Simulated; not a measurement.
**GaP: 5 runs along one coordinate**

System: GaP (R3m, 8 atoms in the cell).
Method: DFT PBE, scalar-relativistic, plane waves, PAW, no spin polarisation.

The 5 runs differ only in the geometry, by a shift of atoms along one path in a fixed cell. The shift s is measured from run 3: P5 moves along the Cartesian direction (−0.58, 0.58, 0.58). The structure derives from an entry of the Crystallography Open Database.

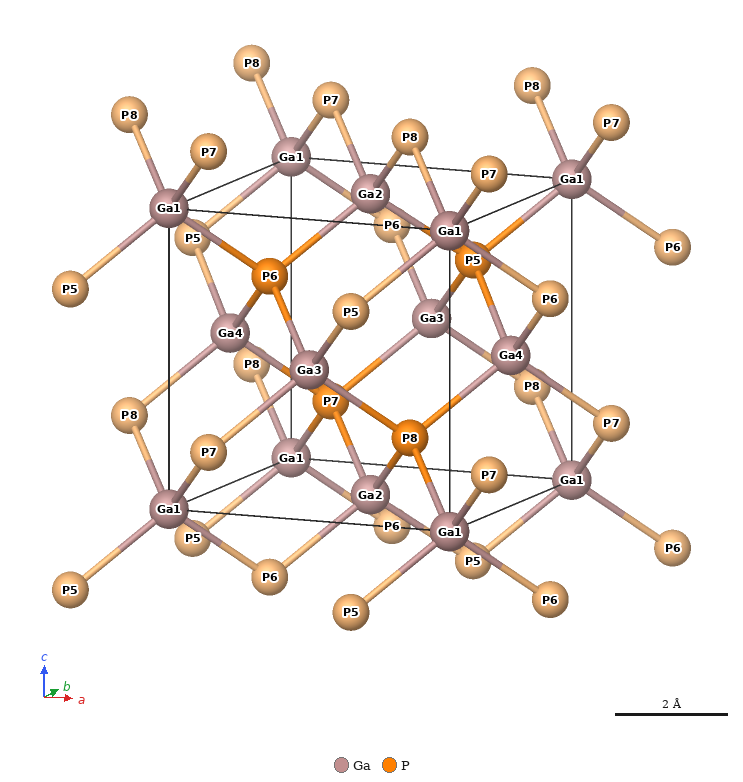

Figure 1. The structure of run 3 (ball-and-stick view of the cell of the calculation, seen slightly off an axis; neighbours outside the cell are drawn fainter; atoms are numbered from 1 in the order of the input).

### Input of run 3
```yaml
crystal:
  lattice:
    - [5.505073622, 0.0, 0.0]
    - [0.0, -5.505073622, 0.0]
    - [0.0, 0.0, -5.505073622]
  atoms:
    - { symbol: Ga, position: [0.0, 0.0, 0.0] }
    - { symbol: Ga, position: [0.5, 0.5, 0.0] }
    - { symbol: Ga, position: [0.5, 0.0, 0.5] }
    - { symbol: Ga, position: [0.0, 0.5, 0.5] }
    - { symbol: P, position: [0.7552438015, 0.7552438015, 0.7552438015] }
    - { symbol: P, position: [0.25, 0.25, 0.75] }
    - { symbol: P, position: [0.25, 0.75, 0.25] }
    - { symbol: P, position: [0.75, 0.25, 0.25] }
basis:
  ecutwfc: 420
kpoints:
  mp_grid: { grid: [6, 6, 6] }
hamiltonian:
  xc: pbe
scf:
  occupations: { method: gaussian, width: 0.05 }
output:
  forces: true
  stress: true
  eigenvalues: true
```

Command:
```bash
dft run input.yaml --threads 1 --pin off --max-ram 2560MiB --backend cpu --events-out ev --progress --plain --runs-dir out
```

Run 2 differs from it as follows:
```diff
-    - { symbol: P, position: [0.7552438015, 0.7552438015, 0.7552438015] }
+    - { symbol: P, position: [0.7657314046, 0.7657314046, 0.7657314046] }
```

### Results, with one run withheld

```csv
run,shift s of P5 (Å),"free energy per atom, from the lowest run given (meV)",pressure (GPa),gap on the mesh (eV),force along the path (eV/Å)
1,−0.1500,32.15,0.53,1.44,2.983
2,−0.1000,?,?,?,?
3,0.0000,0.00,0.07,1.55,0.604
4,0.1500,4.60,0.13,1.43,−0.986
5,0.2000,12.03,0.23,1.36,−1.379
```

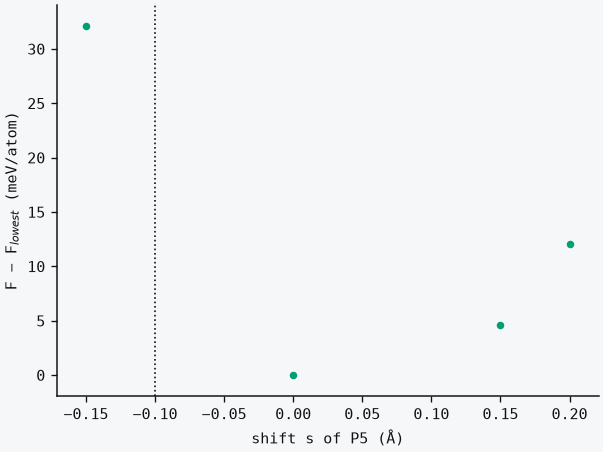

Figure 2. Free energy per atom of the runs given; the dotted line marks run 2.

Estimate the energy of run 2 from the others.

A quadratic polynomial in the coordinate, fitted to the 4 runs given, misses them by at most 0.87 meV per atom. With x = s − 0.0500, it reads F = −2.3436 − 16.77 x + 775.39 x² (meV per atom). At run 2 it gives 17.62 meV per atom, and the run itself gives 16.39. The slope of the fit gives a force −dF/ds of 1.995 eV/Å along the path (summed over the atoms that move), and the printed forces give 2.082 eV/Å. The fit has its minimum at s = 0.0608 Å. The gap on the mesh lies between 1.36 eV (run 5) and 1.55 eV (run 3); run 2 has 1.47 eV. These are gaps of this functional on this mesh, which can miss the band edges; they aren't the measured gap.

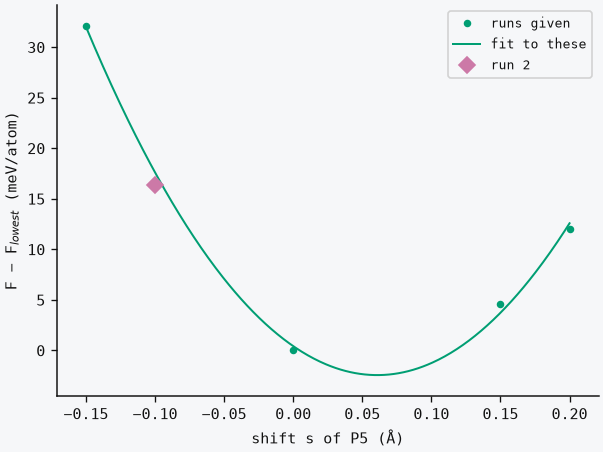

Figure 3. The fit and the withheld run.

### Output, shortened to warnings, some set-up lines, iterations and results (run 2)
```
Basis set: ecut = 420 eV, 3239 PW (Γ), exchange–correlation on 80×80×80 points (8 copies of the dense FFT grid, shifted against one another)
Symmetry: 6 space group operations
k-points: 32 of 216 (time reversal used)
Initial density: superposition of atomic densities (neutral atoms: chi_scale 0, normalization atom), corrected by the library's trained network
[...]
SCF iter   1: F=—  HF=-18158.100916 eV  |F-HF|=—  |Δ(HF+E_count)|=         —  Δρ=1.51e-3  dr2=6.13e-3  ethr=1.77e-3  ⟨swp⟩=8.2  Hψ=6182  notcnv=0
SCF iter   2: F=—  HF=-18158.093164 eV  |F-HF|=—  |Δ(HF+E_count)|=   7.75e-3  Δρ=1.12e-3  dr2=2.00e-3  ethr=8.51e-6  ⟨swp⟩=3.0  Hψ=3026  notcnv=0  defer=29
SCF iter   3: F=—  HF=-18158.092879 eV  |F-HF|=—  |Δ(HF+E_count)|=   2.84e-4  Δρ=4.75e-4  dr2=6.26e-4  ethr=2.78e-6  ⟨swp⟩=2.0  Hψ=2181  notcnv=0  defer=29
SCF iter   4: F=—  HF=-18158.093056 eV  |F-HF|=—  |Δ(HF+E_count)|=   1.76e-4  Δρ=2.45e-4  dr2=1.93e-4  ethr=8.69e-7  ⟨swp⟩=2.3  Hψ=1669  notcnv=0  defer=29
SCF iter   5: F=—  HF=-18158.093146 eV  |F-HF|=—  |Δ(HF+E_count)|=   9.01e-5  Δρ=1.25e-4  dr2=2.31e-5  ethr=2.68e-7  ⟨swp⟩=2.0  Hψ=1822  notcnv=0  defer=29
SCF iter   6: F=—  HF=-18158.093125 eV  |F-HF|=—  |Δ(HF+E_count)|=   2.09e-5  Δρ=2.55e-5  dr2=1.22e-6  ethr=3.21e-8  ⟨swp⟩=2.0  Hψ=2458  notcnv=0  defer=29
SCF iter   7: F=—  HF=-18158.093125 eV  |F-HF|=—  |Δ(HF+E_count)|=   5.25e-7  Δρ=1.02e-5  dr2=9.50e-8  ethr=1.39e-10  ⟨swp⟩=9.4  Hψ=7774  notcnv=0
SCF iter   8: F=-18158.093125 eV  HF=-18158.093125 eV  |F-HF|=2.14e-8  |Δ(HF+E_count)|=   1.47e-8  Δρ=2.87e-6  dr2=7.43e-9  ethr=1.32e-10  ⟨swp⟩=4.5  Hψ=5057  notcnv=0
SCF 1 converged in 8 iterations: F = -18158.093125 eV  dr2 = 7.43e-9
SCF converged after 8 iterations
Free energy (F): -18158.093125 eV
Harris-Foulkes:  -18158.093125 eV  (|F-HF|=2.14e-8)
Internal energy: -18158.093125 eV  (E = F + TS)
E sigma→0 (E₀):  -18158.093125 eV
Fermi energy:    7.502136 eV
--- Per-component energies (eV) ---
  E_band       = -255.198941
  E_kinetic    = 741.703000
  E_local      = -8884.159448  (includes V_loc(G=0)·N_el)
  E_nonlocal   = 1835.268667
  E_hartree    = 4101.405298
  E_xc         = -521.332527
  E_vxc        = -473.742254  (∫ρ·V_xc dr)
  E_paw        = -10234.021147  (= ΣΔE_a)
  E_vpaw       = -1677.082780  (= ΣTr[D̂ρ^β])
  E_aug_tail   = -0.000350  (compensation charges beyond the density's cutoff)
  E_ewald      = -5196.956619
  E_smearing   = -0.000000  (= −TS)
  E_closure    = 0.000000  (closes the sum)
  Σ components = -18158.093125   (vs F -18158.093125, Δ=0.00e0)
--- Forces (eV/Å), atoms counted from 1 ---
  atom   1  Ga     0.71535279    -0.71535279    -0.71535279
  atom   2  Ga     0.20078538    -0.20078538     0.07975501
  atom   3  Ga     0.20078538     0.07975501    -0.20078538
  atom   4  Ga    -0.07975501    -0.20078538    -0.20078538
  atom   5  P     -1.20229930     1.20229930     1.20229930
  atom   6  P      0.09513746    -0.09513746     0.02514680
  atom   7  P      0.09513746     0.02514680    -0.09513746
  atom   8  P     -0.02514680    -0.09513746    -0.09513746
  max |Σ_I F_I| component: 2.64e-6 eV/Å
--- Stress (GPa, compression-positive) ---
        0.301342      -0.741667      -0.741667
       -0.741667       0.301342       0.741667
       -0.741667       0.741667       0.301342
  P = ⅓ Tr σ = 0.3013 GPa (3.013 kbar)
```

Timing: 5 timed runs behind this (PBE single point; inputs of 8 atoms) needed 28 to 34 s of wall time each (median 33 s), on one thread of Intel Xeon Platinum 8259CL (Skylake/Cascade Lake). The hosts were shared with other jobs. The program was a development build.
